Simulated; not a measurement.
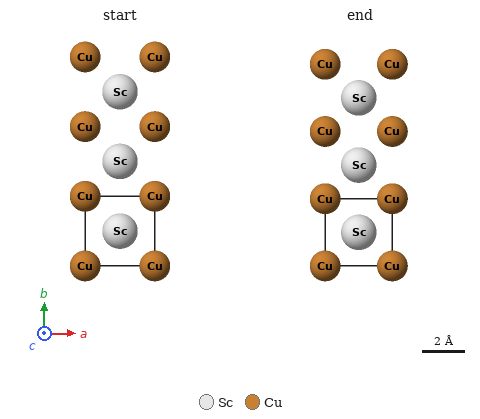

The structure of crystalline ScCu (a generated structure, set up in Pm-3m) before (left) and after (right) a relaxation, at one scale.

Style: spheres-only. Shown: the cell of the calculation, repeated 1 × 3 × 1 with one cell outlined, along the c axis.

Case: Au → Cu on all its sites, cell and atoms relaxed.

Level of theory: DFT PBE, scalar-relativistic, plane waves, PAW.

The input:
```yaml
crystal:
  lattice:
    - [3.375777236, 0.0, 0.0]
    - [0.0, 3.375777236, 0.0]
    - [0.0, 0.0, 3.375777236]
  atoms:
    - { symbol: Sc, position: [0.5, 0.5, 0.5] }
    - { symbol: Cu, position: [0.0, 0.0, 0.0] }
basis:
  ecutwfc: 420
kpoints:
  mp_grid: { grid: [12, 12, 12] }
hamiltonian:
  xc: pbe
scf:
  occupations: { method: gaussian, width: 0.1 }
output:
  forces: true
  stress: true
  eigenvalues: true
relax:
  adjacent_minimum: "off"
  f_tol: 0.01
  max_steps: 60
  cell: { stress_tol: 0.1 }
```

Q: Summarise the run.

A: The energy falls by 0.101 eV per cell of the calculation in 3 accepted moves (4 points after the start). All forces vanish by symmetry, so only the cell relaxes. The pressure goes from −7.58 to −0.01 GPa. The SCF was repeated once at an unchanged geometry on a basis and grid sized afresh for the cell, which shifted the energy by 1.1 meV per cell of the calculation at most. The atoms keep their places relative to the cell (all moves are under 0.005 Å). Cell: a = b = c 3.376 → 3.258 Å (−3.5 %). Volume −10.1 %. Among the contacts that change: Sc1–Sc1 3.376 → 3.258 Å, Sc1–Cu2 2.924 → 2.821 Å. The space group stays Pm-3m (No. 221).

The PBE cell relaxation behind this (2 atoms in its input) took 19 s of wall time on one thread (processor not recorded). The program was a development build.
